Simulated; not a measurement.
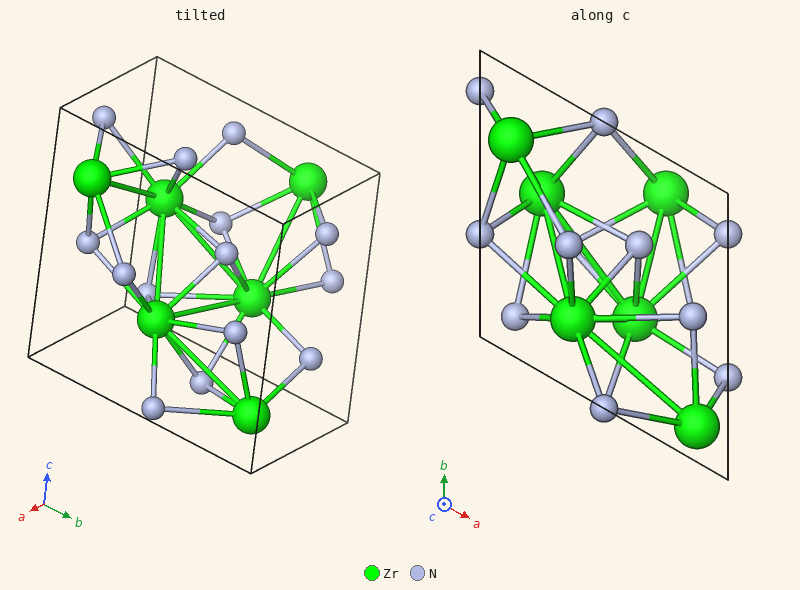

Shown here is a ball-and-stick view of the crystal, taken slightly off an axis and along the c axis. The frame is the simulation cell; atoms at its boundary are shown with their periodic copies.

The run was set up as follows:
```yaml
crystal:
  lattice:
    - [-3.3513298238, 3.3513298238, 3.3513298238]
    - [3.3513298238, -3.3513298238, 3.3513298238]
    - [3.3513298238, 3.3513298238, -3.3513298238]
  atoms:
    - { symbol: Zr, position: [0.875, 0.125, 0.75] }
    - { symbol: Zr, position: [0.375, 0.25, 0.625] }
    - { symbol: Zr, position: [0.125, 0.75, 0.875] }
    - { symbol: Zr, position: [0.75, 0.875, 0.125] }
    - { symbol: Zr, position: [0.25, 0.625, 0.375] }
    - { symbol: Zr, position: [0.625, 0.375, 0.25] }
    - { symbol: "N", position: [0.6417507999, 0.6417507999, 0.6417507999] }
    - { symbol: "N", position: [0.5, 0.0, 0.3582492001] }
    - { symbol: "N", position: [0.0, 0.3582492001, 0.5] }
    - { symbol: "N", position: [0.3582492001, 0.5, 0.0] }
    - { symbol: "N", position: [0.0, 0.8582492001, 0.5] }
    - { symbol: "N", position: [0.8582492001, 0.5, 0.0] }
    - { symbol: "N", position: [0.1417507999, 0.1417507999, 0.1417507999] }
    - { symbol: "N", position: [0.5, 0.0, 0.8582492001] }
kpoints:
  mp_grid: { grid: [4, 4, 4] }
hamiltonian:
  xc: pbesol
scf:
  occupations: { method: fixed }
phonons:
  method: dfpt
  dielectric: true
  qpoints: [[0, 0, 0]]
  rigid_motions: translations
```

Method used: DFT, PBEsol, plane waves, PAW. It ran with E_cut = 420 eV, 4×4×4 k-points, no spin polarisation.

Question: Predict the gap.

Answer: A semiconductor at this level, with a gap of 0.75 eV, direct.

Question: What is the optical dielectric constant?

Answer: ε∞ averages 13.2.

Starting structure: a structure listed in the Materials Project. Earlier steps of the study, as a rule a relaxation of our own, may have changed the cell and positions, so they can lie some per cent off the listed ones. The program was used for an electronic-structure calculation on it.

Cost: the PBEsol phonon run behind this took 61 s on one NVIDIA H100 GPU, with 2 threads of AMD EPYC 7R13 (Zen 3). The host was shared, so the time is rough. The program was a development build.
